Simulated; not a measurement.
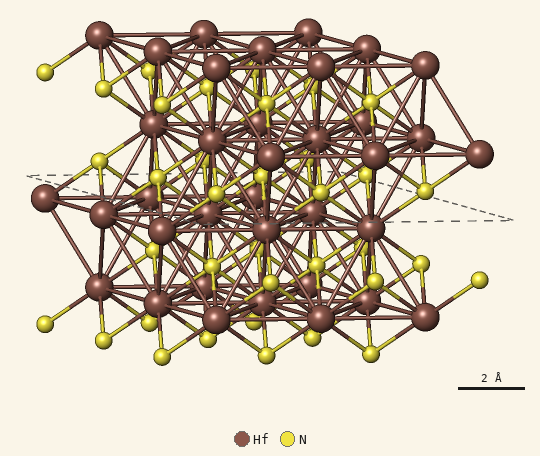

Energy scan for a crystal of HfN (Fm-3m), in which the crystal is pulled apart rigidly along the normal of the (1 1 1) plane of the conventional cell, at a cut between a plane of Hf below and one of N above, 1.31 Å apart. One cut stands in each cell, which starts 7.9 Å high; nothing is relaxed, and the dashed outline marks the cut. The picture shows the perfect crystal around the cut (dashed). A ball-and-stick model of the layers on both sides of the cut, seen from the side, nearly along the cut plane.

All numbers below come from an electronic-structure code, DFT PBE, scalar-relativistic, plane waves, PAW. Settings: plane-wave cutoff 420 eV; k-point mesh 21 × 21 × 8; occupations gaussian; smearing width 0.15 eV; no spin polarisation. Energies (free energies at the smearing named) are counted from the relaxed crystal.

```xyz
6
Lattice="2.2739 -2.2739 0.0000 2.2739 0.0000 -2.2739 4.5478 4.5478 4.5478" Properties=species:S:1:pos:R:3 pbc="T T T"
Hf    4.5478    2.2739    2.2739
Hf    4.5478    0.0000    0.0000
Hf    6.8217    4.5478    2.2739
N     6.8217    2.2739    2.2739
N     4.5478    2.2739    0.0000
N     2.2739    0.0000    0.0000
```

> What energies does the calculation give (the opening: 0.00, 0.50, 1.00, 2.00, 3.00, 6.00 Å)?

| opening (Å) | ΔE per area (J/m²) |
| --- | --- |
| 0.00 | 0.0 |
| 0.50 | 1.6 |
| 1.00 | 4.1 |
| 2.00 | 7.1 |
| 3.00 | 7.9 |
| 6.00 | 8.2 |

At the widest opening, 6.00 Å, the energy has risen by 8.2 J/m², where the curve has levelled off: this is the ideal work of separation, the sum of the two unrelaxed surface energies of a slab 7.9 Å thick. The steepest rise lies between 0.50 Å and 1.00 Å, with a mean traction of about 51 GPa.

Run times: 6 of the runs behind this (PBE single point; inputs of 6 atoms) needed 51 s to 2.8 min of wall time each (median 92 s), on 2 threads of Intel Xeon Platinum 8488C (Sapphire Rapids). Launch command: `dft run input.yaml --threads 2 --pin off --max-ram 5120MiB --backend cpu --events-out ev --progress --plain --runs-dir out`. The hosts were shared with other jobs. The program was a development build.
